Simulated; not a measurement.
## Electronic structure of LiW₁₆S₃₂ (cell with a defect) in real space

Input file:

```
crystal:
  lattice:
    - [0.0, 7.3617871071, -7.4744493696]
    - [6.375494652, -3.6808935536, -7.4744493696]
    - [-6.375494652, -3.6808935536, -7.4744493696]
  atoms:
    - { symbol: W, position: [0.9993225509, 0.2493225509, 0.7493225509] }
    - { symbol: W, position: [0.2493225509, 0.9993225509, 0.7493225509] }
    - { symbol: W, position: [0.4993225509, 0.7493225509, 0.7493225509] }
    - { symbol: W, position: [0.9993225509, 0.4993225509, 0.4993225509] }
    - { symbol: W, position: [0.7493225509, 0.4993225509, 0.7493225509] }
    - { symbol: W, position: [0.2493225509, 0.2493225509, 0.4993225509] }
    - { symbol: W, position: [0.4993225509, 0.9993225509, 0.4993225509] }
    - { symbol: W, position: [0.9993225509, 0.7493225509, 0.2493225509] }
    - { symbol: W, position: [0.7493225509, 0.7493225509, 0.4993225509] }
    - { symbol: W, position: [0.2493225509, 0.4993225509, 0.2493225509] }
    - { symbol: W, position: [0.4993225509, 0.2493225509, 0.2493225509] }
    - { symbol: W, position: [0.9993225509, 0.9993225509, 0.9993225509] }
    - { symbol: W, position: [0.7493225509, 0.9993225509, 0.2493225509] }
    - { symbol: W, position: [0.2493225509, 0.7493225509, 0.9993225509] }
    - { symbol: W, position: [0.4993225509, 0.4993225509, 0.9993225509] }
    - { symbol: W, position: [0.7493225509, 0.2493225509, 0.9993225509] }
    - { symbol: S, position: [0.5959257297, 0.8459257297, 0.3459257297] }
    - { symbol: S, position: [0.8459257297, 0.5959257297, 0.3459257297] }
    - { symbol: S, position: [0.0959257297, 0.3459257297, 0.3459257297], spin: 0.143 }
    - { symbol: S, position: [0.5959257297, 0.0959257297, 0.0959257297] }
    - { symbol: S, position: [0.3459257297, 0.0959257297, 0.3459257297], spin: 0.143 }
    - { symbol: S, position: [0.8459257297, 0.8459257297, 0.0959257297] }
    - { symbol: S, position: [0.0959257297, 0.5959257297, 0.0959257297] }
    - { symbol: S, position: [0.5959257297, 0.3459257297, 0.8459257297] }
    - { symbol: S, position: [0.3459257297, 0.3459257297, 0.0959257297], spin: 0.143 }
    - { symbol: S, position: [0.8459257297, 0.0959257297, 0.8459257297] }
    - { symbol: S, position: [0.0959257297, 0.8459257297, 0.8459257297] }
    - { symbol: S, position: [0.5959257297, 0.5959257297, 0.5959257297] }
    - { symbol: S, position: [0.3459257297, 0.5959257297, 0.8459257297] }
    - { symbol: S, position: [0.8459257297, 0.3459257297, 0.5959257297] }
    - { symbol: S, position: [0.0959257297, 0.0959257297, 0.5959257297] }
    - { symbol: S, position: [0.3459257297, 0.8459257297, 0.5959257297] }
    - { symbol: S, position: [0.7360517194, 0.9860517194, 0.4860517194] }
    - { symbol: S, position: [0.9860517194, 0.7360517194, 0.4860517194] }
    - { symbol: S, position: [0.2360517194, 0.4860517194, 0.4860517194] }
    - { symbol: S, position: [0.7360517194, 0.2360517194, 0.2360517194] }
    - { symbol: S, position: [0.4860517194, 0.2360517194, 0.4860517194] }
    - { symbol: S, position: [0.9860517194, 0.9860517194, 0.2360517194], spin: 0.143 }
    - { symbol: S, position: [0.2360517194, 0.7360517194, 0.2360517194] }
    - { symbol: S, position: [0.7360517194, 0.4860517194, 0.9860517194] }
    - { symbol: S, position: [0.4860517194, 0.4860517194, 0.2360517194] }
    - { symbol: S, position: [0.9860517194, 0.2360517194, 0.9860517194], spin: 0.143 }
    - { symbol: S, position: [0.2360517194, 0.9860517194, 0.9860517194], spin: 0.143 }
    - { symbol: S, position: [0.7360517194, 0.7360517194, 0.7360517194] }
    - { symbol: S, position: [0.4860517194, 0.7360517194, 0.9860517194] }
    - { symbol: S, position: [0.9860517194, 0.4860517194, 0.7360517194] }
    - { symbol: S, position: [0.2360517194, 0.2360517194, 0.7360517194] }
    - { symbol: S, position: [0.4860517194, 0.9860517194, 0.7360517194] }
    - { symbol: Li, position: [0.1640625, 0.1640625, 0.171875], spin: 0.143 }
  host:
    lattice:
      - [1.593873663, 0.9202233884, 7.4744493696]
      - [-1.593873663, 0.9202233884, 7.4744493696]
      - [0.0, -1.8404467768, 7.4744493696]
    atoms:
      - { symbol: W, position: [0.0006774491, 0.0006774491, 0.0006774491] }
      - { symbol: S, position: [0.4040742703, 0.4040742703, 0.4040742703] }
      - { symbol: S, position: [0.2639482806, 0.2639482806, 0.2639482806] }
basis:
  ecutwfc: 420
  xc_grid: 2
kpoints:
  mp_grid: { grid: [2, 2, 2], shift: [0.5, 0.5, 0.5] }
hamiltonian:
  xc: pbe
scf:
  occupations: { method: gaussian, width: 0.01 }
output:
  forces: true
  stress: false
  eigenvalues: true
  populations: true
  charged_corrections:
    defect_position: [0.1640625, 0.1640625, 0.171875]
    epsilon: [[11.5894, 0.0, 0.0], [0.0, 11.5894, 0.0], [0.0, 0.0, 3.2073]]
  write_density: true
  write_potential: true
  elf: true
  volumetric_format: npy
magnetization:
  spin_polarized: true
relax:
  adjacent_minimum: "off"
  f_tol: 0.025
  max_steps: 45
```

Launched as:

```sh
dft run input.yaml --threads 4 --pin off --max-ram 6144MiB --backend cpu --events-out ev --progress --plain --runs-dir out
```

The fields are those of the relaxed geometry.

Spin-polarised.

Computed with an electronic-structure code, DFT PBE, scalar-relativistic, plane waves, PAW.

Core electrons are frozen (PAW), and the valence fields are smoothed inside the atomic spheres.

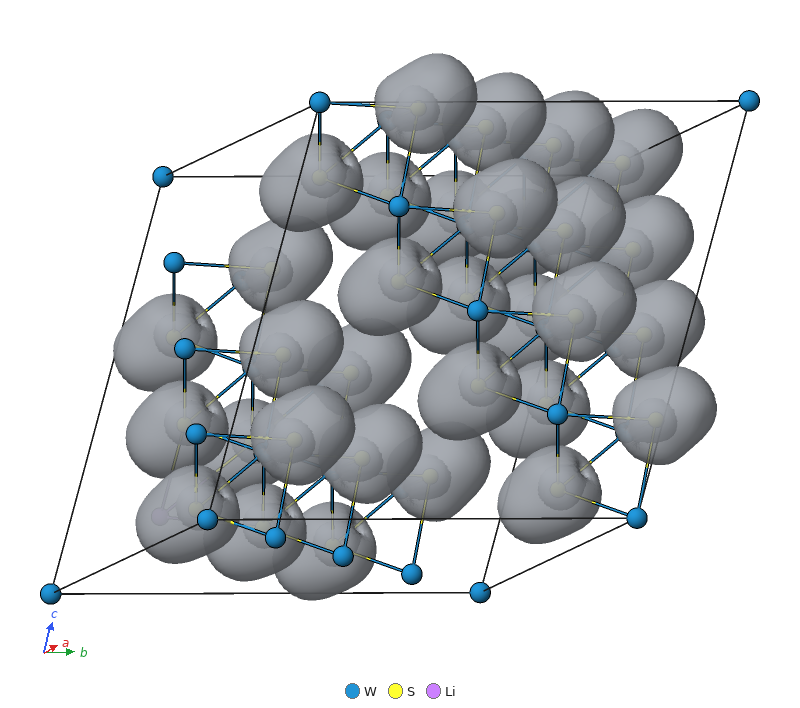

Figure 1. Isosurface of the electron localisation function at 0.7 (grey), seen at an oblique angle. Only the valence region is drawn (cores and ρ < 0.01 e/Å³ removed). Sticks mark near contacts.

### Identify the bonds, lone pairs and shells in this picture.

The surface consists of 32 regions wrapped around S (the valence shell of each), counted in one cell of 49 atoms. Regions shared between cells count once.


W–S (2.42 Å): the ELF peaks at about 0.85 in the valence shell of S, 0.8 Å from its nucleus, and is about 0.50 at the midpoint. Li–S (2.67 Å): the ELF peaks at about 0.90 in the valence shell of S, 0.8 Å from its nucleus, and is about 0.75 at the midpoint.

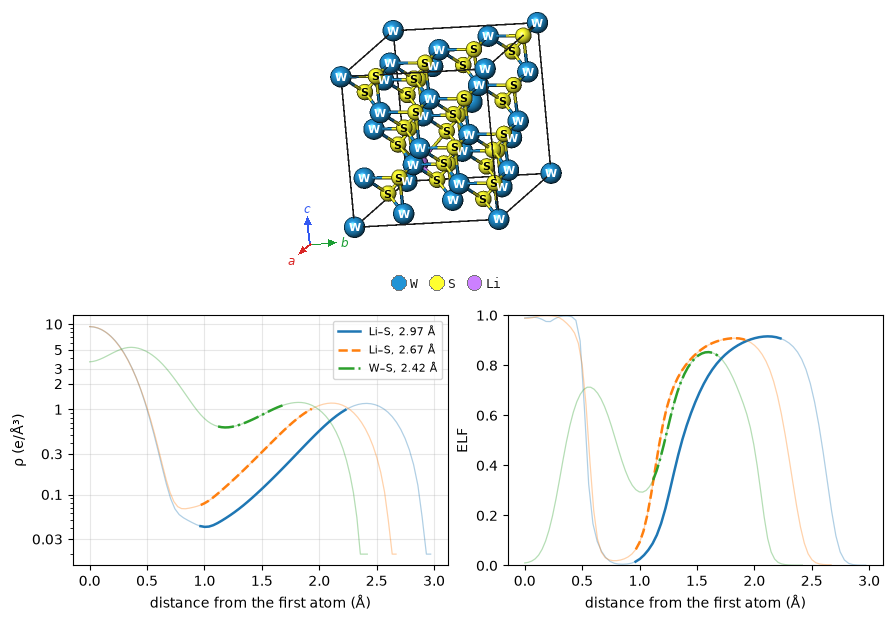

Figure 2. Valence charge density (pseudo) and electron localisation function along straight lines between neighbouring atoms. Thin, pale parts lie inside the atomic spheres. The structure is drawn too.

### Compare the contacts.

Li–S (2.97 Å): ρ at the midpoint is about 0.11 e/Å³, with its minimum of 0.04 e/Å³ about 1.0 Å from Li; the ELF peaks at about 0.90 in the valence shell of S, 0.9 Å from its nucleus, and is about 0.65 at the midpoint.
Li–S (2.67 Å): the density is about 0.19 e/Å³ at the midpoint; the ELF peaks at about 0.90 in the valence shell of S, 0.8 Å from its nucleus, and is about 0.75 at the midpoint.
W–S (2.42 Å): the density is about 0.62 e/Å³ at the midpoint; the ELF peaks at about 0.85 in the valence shell of S, 0.8 Å from its nucleus, and is about 0.50 at the midpoint.

### Does the calculation give a band gap?

It has no gap at the Fermi level at this level of theory.
